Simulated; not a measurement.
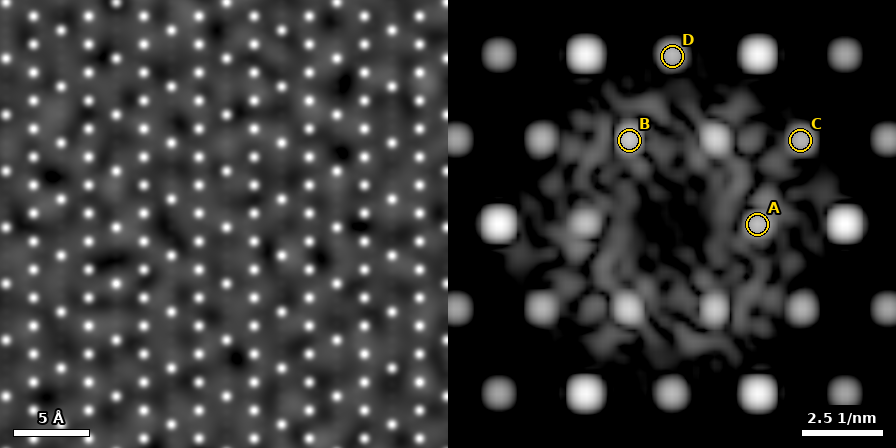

Z-contrast image of a crystal. Simulated incoherent Z contrast: every atom adds Z^1.7 spread by a probe of 0.50 Å full width; channelling and multiple scattering are left out. The probe carries 25 % of its weight in a tail 2.5 times as wide. The display is stretched by a gamma of 0.65; percentages refer to the linear signal. The speckle of an amorphous layer was added.

The right panel is the modulus of the image's Fourier transform on a logarithmic scale.

**Which lattice spacings do the marked spots stand for, and what angle do A and B enclose?**

A: 3.7 Å, B: 3.4 Å, C: 2.1 Å, D: 1.9 Å; A and B enclose about 117°.

The crystal is WO₃ (P6/mmm, No. 191) along [211]; the spots are (-1 2 0), (0 -1 1), (-2 3 1) and (-1 0 2). Structure: coordinates from a relaxation (final pressure about -3.1 GPa) with DFT, PAW plane waves, pbe.

The run behind this (12 atoms in its input) took 62 s (wall time) on 2 threads (processor not recorded). Launch command: `dft run input.yaml --threads 2 --pin off --max-ram 3584MiB --backend cpu --events-out ev --progress --plain --runs-dir out`. The program was a development build.
